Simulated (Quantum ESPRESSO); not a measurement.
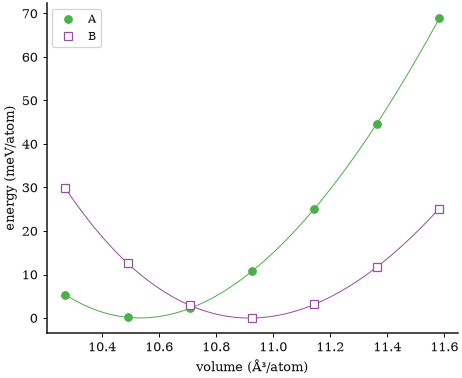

The figure shows the energy against volume, with one curve for each functional, for CoSi (space group P2_13). The labels are replaced by letters. In alphabetical order the cases are: PBE; SOGGA.

Computed with Quantum ESPRESSO 7.5: plane-wave DFT, collinear spins; energies at scaled volumes of the given cell, shape and fractions fixed, counted from the fit's minimum, third-order Birch-Murnaghan fit. All runs: collinear spin.

- k mesh: 3×3×3
- occupations: Fermi–Dirac
- smearing width: 0.05 eV
- potentials: PseudoDojo 0.4.1 SR PBE standard
- wave cutoff: 1306 eV
- density cutoff: 5225 eV

Which letter stands for which functional?

A: SOGGA; B: PBE.

Limits of the calculation: coarse k mesh; potentials made for another functional (SOGGA); sogga exchange with the correlation of pbe (SOGGA); the atomic fractions, and in a volume scan the shape, are frozen while scaling, which makes layered, chain and framework solids too stiff.

Timing: 16 timed runs behind this (inputs of 8 atoms) took 1.8 to 15 min of wall time each (median 2.1 min), on one thread of Arm Neoverse V1 or Arm Neoverse V2. Of these: PBE single point (7 runs), 1.8 to 2.3 min each; SOGGA equation of state, 15 min. This isn't a like-for-like benchmark. The hosts were shared with other jobs.
